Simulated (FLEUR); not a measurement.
# A series of single points on TiB₂

System: TiB₂ (P6/mmm, 3 atoms in the cell).
Method: Kohn-Sham DFT of a periodic cell, PBEsol, all-electron, no spin polarisation (FLEUR MaX-R8.1 (later development tree)).

The 7 runs differ only in the geometry, by an even scaling of the cell at fixed fractional positions. The structure derives from an entry of the Crystallography Open Database.

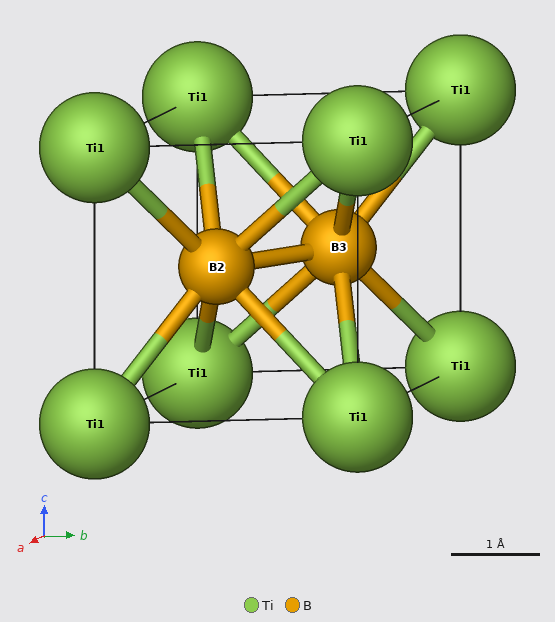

Figure 1. The structure of run 4 (ball-and-stick view of the cell of the calculation, seen slightly off an axis; atoms are numbered from 1 in the order of the input).

**Input of run 4**
```
<?xml version="1.0" encoding="UTF-8" standalone="no"?>
<fleurInput fleurInputVersion="0.39">
   <comment>
      TiB2                                                                                                
   </comment>
   <calculationSetup>
      <cutoffs Kmax="4.86" Gmax="15.1" GmaxXC="15.1" numbands="0"/>
      <scfLoop itmax="60" minDistance="0.00001" maxIterBroyd="15" imix="Anderson" alpha="0.05" precondParam="0.0" spinf="2.0" sdNocoIR="T"/>
      <coreElectrons ctail="T" frcor="F" kcrel="0" coretail_lmax="0"/>
      <xcFunctional name="PBEs" relativisticCorrections="F"/>
      <magnetism jspins="1"/>
      <soc l_soc="F" theta="0.0" phi="0.0" spav="F"/>
      <expertModes spex="0" secvar="F"/>
      <geometryOptimization l_f="T" forcealpha="1.0" forcemix="BFGS" epsdisp="0.0005" epsforce="0.0002"/>
      <ldaU l_linMix="F" mixParam="0.05" spinf="1.0"/>
   </calculationSetup>
   <cell>
      <bzIntegration valenceElectrons="18.0" mode="hist" fermiSmearingEnergy="0.00183747">
         <kPointListSelection listName="default-1"/>
         <!-- k-points included here -->
         <xi:include xmlns:xi="http://www.w3.org/2001/XInclude" href="kpts.xml"> </xi:include>
      </bzIntegration>
      <!-- symmetry operations included here -->
      <xi:include xmlns:xi="http://www.w3.org/2001/XInclude" href="sym.xml"> </xi:include>
      <bulkLattice scale="1.0">
         <bravaisMatrix>
            <row-1>    5.7243583766383193     0.0000000000000000     0.0000000000000000</row-1>
            <row-2>   -2.8621791883191596     4.9574397744522232     0.0000000000000000</row-2>
            <row-3>    0.0000000000000000     0.0000000000000000     6.1007918206586398</row-3>
         </bravaisMatrix>
      </bulkLattice>
   </cell>
   <atomSpecies>
      <species name="Titanium (Ti)" element="Ti" atomicNumber="22">
         <mtSphere radius="2.56" gridPoints="873" logIncrement="0.014"/>
         <atomicCutoffs lmax="10" lnonsphr="10"/>
         <electronConfig flipSpins="F">
            <coreConfig>(1s1/2) (2s1/2) (2p1/2) (2p3/2)</coreConfig>
            <valenceConfig>(3s1/2) (3p1/2) (3p3/2) (4s1/2) (3d3/2) (3d5/2)</valenceConfig>
            <stateOccupation state="(3d3/2)" spinUp="0.400000" spinDown="0.400000"/>
            <stateOccupation state="(3d5/2)" spinUp="0.600000" spinDown="0.600000"/>
         </electronConfig>
         <energyParameters s="4" p="4" d="3" f="4"/>
         <lo type="SCLO" l="0" n="3" eDeriv="0"/>
         <lo type="SCLO" l="1" n="3" eDeriv="0"/>
         <lo type="SCLO" l="1" n="3" eDeriv="1"/>
         <lo type="SCLO" l="2" n="3" eDeriv="2"/>
         <lo type="SCLO" l="3" n="4" eDeriv="2"/>
      </species>
      <species name="Boron (B)" element="B" atomicNumber="5">
         <mtSphere radius="1.48" gridPoints="507" logIncrement="0.02"/>
         <atomicCutoffs lmax="8" lnonsphr="8"/>
         <electronConfig flipSpins="F">
            <coreConfig>(1s1/2)</coreConfig>
            <valenceConfig>(2s1/2) (2p1/2) (2p3/2)</valenceConfig>
            <stateOccupation state="(2p1/2)" spinUp="0.166667" spinDown="0.166667"/>
            <stateOccupation state="(2p3/2)" spinUp="0.333333" spinDown="0.333333"/>
         </electronConfig>
         <energyParameters s="2" p="2" d="3" f="4"/>
         <lo type="SCLO" l="0" n="2" eDeriv="2"/>
         <lo type="SCLO" l="1" n="2" eDeriv="2"/>
         <lo type="SCLO" l="2" n="3" eDeriv="2"/>
      </species>
   </atomSpecies>
   <atomGroups>
      <atomGroup species="Titanium (Ti)">
         <relPos label="                   1">.0000000000 .0000000000 .0000000000</relPos>
         <force calculate="T" relaxXYZ="TTT"/>
      </atomGroup>
      <atomGroup species="Boron (B)">
         <relPos label="                   2">-1.000/3.000 1.000/3.000 1.000/2.000</relPos>
         <relPos label="                   3">1.000/3.000 -1.000/3.000 1.000/2.000</relPos>
         <force calculate="T" relaxXYZ="TTT"/>
      </atomGroup>
   </atomGroups>
   <output dos="F" band="F" slice="F">
      <checks vchk="F" cdinf="F"/>
      <bandDOS minEnergy="-.5*Htr" maxEnergy="0.5*Htr" sigma="0.015" storeEVData="T"/>
      <vacuumDOS vacdos="F" integ="F" star="F" nstars="0" locx1="0.0" locy1="0.0" locx2="0.0" locy2="0.0" nstm="0" tworkf="0.0"/>
      <unfoldingBand unfoldBand="F" supercellX="1" supercellY="1" supercellZ="1"/>
      <plotting iplot="0" polar="F">
         <plot TwoD="T" vec1="  1.0  0.0  0.0" vec2="  0.0  1.0  0.0" vec3="  0.0  0.0  1.0" zero="  0.0  0.0  0.0" file="plot"/>
      </plotting>
      <chargeDensitySlicing numkpt="0" minEigenval="0.0" maxEigenval="0.0" nnne="0" pallst="F"/>
      <specialOutput eonly="F"/>
      <moessbauerParams electricFieldGradient="T" isomerShift="T" coreHyperfine="T" valenceHyperfine="T"/>
      <magneticCircularDichroism mcd="F" energyLo="-10.0" energyUp="0.0"/>
   </output>
  <!-- We include the file relax.xml here to enable relaxations (see documentation) -->
  <xi:include xmlns:xi="http://www.w3.org/2001/XInclude" href="relax.xml"> <xi:fallback/> </xi:include>
</fleurInput>
```

Command:
```bash
inpgen -f crystal.txt -profile fastHighL; mpirun -n 4 fleur_MPI -pe_per_kpt 1
```

Lattice vectors (Å) and fractional positions of run 4:
```
   3.029200    0.000000    0.000000
  -1.514600    2.623364    0.000000
   0.000000    0.000000    3.228400
Ti  0.000000  0.000000  0.000000
B   0.666667  0.333333  0.500000
B   0.333333  0.666667  0.500000
```

Run 2 has the same physical settings and fractional positions; its lattice vectors (Å) are:
```
   2.988260    0.000000    0.000000
  -1.494130    2.587909    0.000000
   0.000000    0.000000    3.184768
```

**Results, with one run withheld**

| run | volume per atom (Å³) | free energy per atom, from the lowest run given (meV) |
| --- | --- | --- |
| 1 | 8.039 | 12.74 |
| 2 | 8.210 | ? |
| 3 | 8.381 | 0.00 |
| 4 | 8.552 | 2.68 |
| 5 | 8.723 | 10.65 |
| 6 | 8.894 | 23.40 |
| 7 | 9.065 | 40.49 |

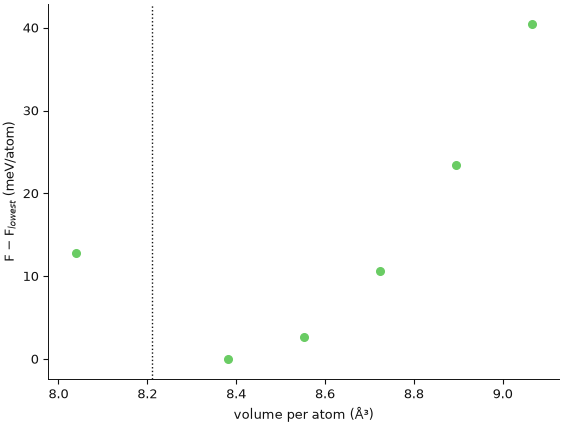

Figure 2. Free energy per atom of the runs given; the dotted line marks run 2.

Fit the runs given and predict run 2.

A cubic polynomial in V^(−2/3) (the Birch–Murnaghan form), fitted to the 6 runs given, misses them by under 0.01 meV per atom. With x = V^(−2/3) − 0.23827 Å⁻², it reads F = 4.3262 − 2156.2 x + 2.688e+05 x² − 74421 x³ (meV per atom). At run 2 it gives 3.15 meV per atom, and the run itself gives 3.14. The fit has its minimum at 8.385 Å³ per atom, where V d²F/dV² gives 267 GPa. Cell shape and fractional positions are held, so this is the stiffness under even scaling; the relaxed bulk modulus wasn't computed.

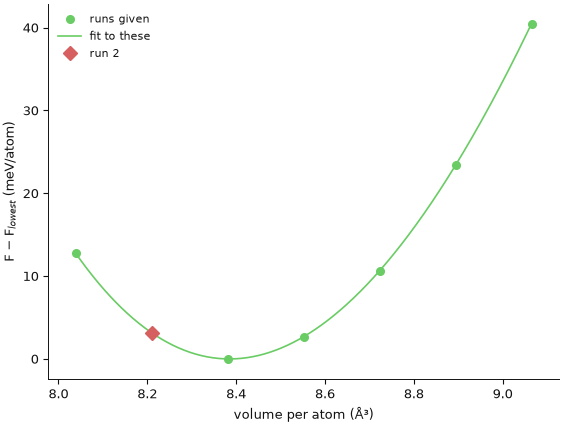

Figure 3. The fit and the withheld run.

**End of the output (run 2)**
```
[...]

 Iteration:     8   Distance:       0.02907523 me/bohr^3
Nuclear radius smaller than smallest radial mesh point for atom type 2 -- skipping its core isomer shift
Nuclear radius smaller than smallest radial mesh point for atom type 2 -- skipping its isomer shift

 Iteration:     9   Distance:       0.02751442 me/bohr^3
Nuclear radius smaller than smallest radial mesh point for atom type 2 -- skipping its core isomer shift
Nuclear radius smaller than smallest radial mesh point for atom type 2 -- skipping its isomer shift

 Iteration:    10   Distance:       0.00375966 me/bohr^3
Nuclear radius smaller than smallest radial mesh point for atom type 2 -- skipping its core isomer shift
Nuclear radius smaller than smallest radial mesh point for atom type 2 -- skipping its isomer shift

 Iteration:    11   Distance:       0.00318658 me/bohr^3
Nuclear radius smaller than smallest radial mesh point for atom type 2 -- skipping its core isomer shift
Nuclear radius smaller than smallest radial mesh point for atom type 2 -- skipping its isomer shift

 Iteration:    12   Distance:       0.00040839 me/bohr^3
Nuclear radius smaller than smallest radial mesh point for atom type 2 -- skipping its core isomer shift
Nuclear radius smaller than smallest radial mesh point for atom type 2 -- skipping its isomer shift

 Iteration:    13   Distance:       0.00027187 me/bohr^3
Nuclear radius smaller than smallest radial mesh point for atom type 2 -- skipping its core isomer shift
Nuclear radius smaller than smallest radial mesh point for atom type 2 -- skipping its isomer shift

 Iteration:    14   Distance:       0.00001077 me/bohr^3
Nuclear radius smaller than smallest radial mesh point for atom type 2 -- skipping its core isomer shift
Nuclear radius smaller than smallest radial mesh point for atom type 2 -- skipping its isomer shift

 Iteration:    15   Distance:       0.00000332 me/bohr^3

 ********************************************************************
 Run finished successfully
 Stop message:
   all done
 ********************************************************************
```

Wall times with 3 atoms in the input: PBEsol equation of state (6 runs), 19 to 23 s each; PBEsol single point, 31 s. They ran on 4 MPI ranks of Arm Neoverse V1. This isn't a like-for-like benchmark. The hosts were shared, so the times are rough.
